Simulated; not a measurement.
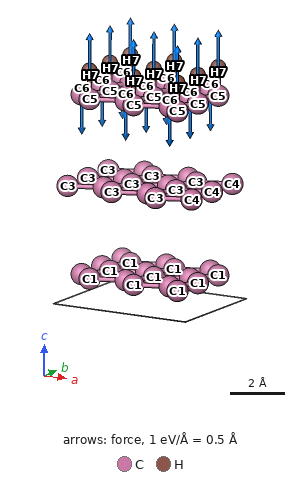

Starting geometry of a slab of composition HC$_{6}$ (cut from the Fmmm phase) with the computed forces as blue arrows. Style: ball-and-stick. Shown: the 3 × 3 repeat of the cell, outlined in the plane, without the vacuum, slightly off an axis.

Case: H put at a top C site. The slab is the (0 0 1) face of C with H on it. 2 atoms are held fixed.

All numbers below come from DFT PBE+D3(BJ), scalar-relativistic, plane waves, PAW. (plane-wave cutoff 420 eV; k-point mesh 12 × 12 × 1; occupations gaussian; smearing width 0.05 eV; collinear spin; dipole correction; atoms relaxed in a fixed cell; force threshold 0.03 eV/Å; at most 70 steps)

**Is this structure relaxed? If not, where do the atoms go?**

It isn't relaxed: the largest force vector, on a C atom, is 3.06 eV/Å. The final displacements have little in common with the starting forces (cosine between the two patterns 0.28). After 8 accepted moves (9 points after the start) the energy has fallen by 0.598 eV per cell of the calculation. Largest force component: 3.1 eV/Å at the start, 0.002 eV/Å at the end. 1 step only repeated the SCF at the same geometry. The forces were under the threshold at step 5, but the run went on from there. A C atom moves most: 0.53 Å at 30° to the normal (−c side). Largest moves by element: C 0.53 Å, H 0.28 Å. The cell stays as it was. Near-neighbour distances that change, for instance: C–H 1.080 → 1.175 Å, C–C 1.423 → 1.448 Å. Among the angles between lasting bonds that change: C–C–H 90.0° → 100.6°, C–C–C 120.0° → 116.7°. The program noted that the starting moments weren't kept.

Limits of the set-up: the periodic images lie only 2.5 Å apart, so the values are limited by the cell's size.

The PBE+D3(BJ) relaxation behind this (7 atoms in its input) took 7.7 min (wall time) on one thread of Arm Neoverse V2, with a peak memory of 0.5 GiB. The command was `dft run input.yaml --threads 1 --pin off --max-ram 2560MiB --backend cpu --events-out ev --progress --plain --runs-dir out`. The host was shared with other jobs. The program was a development build.
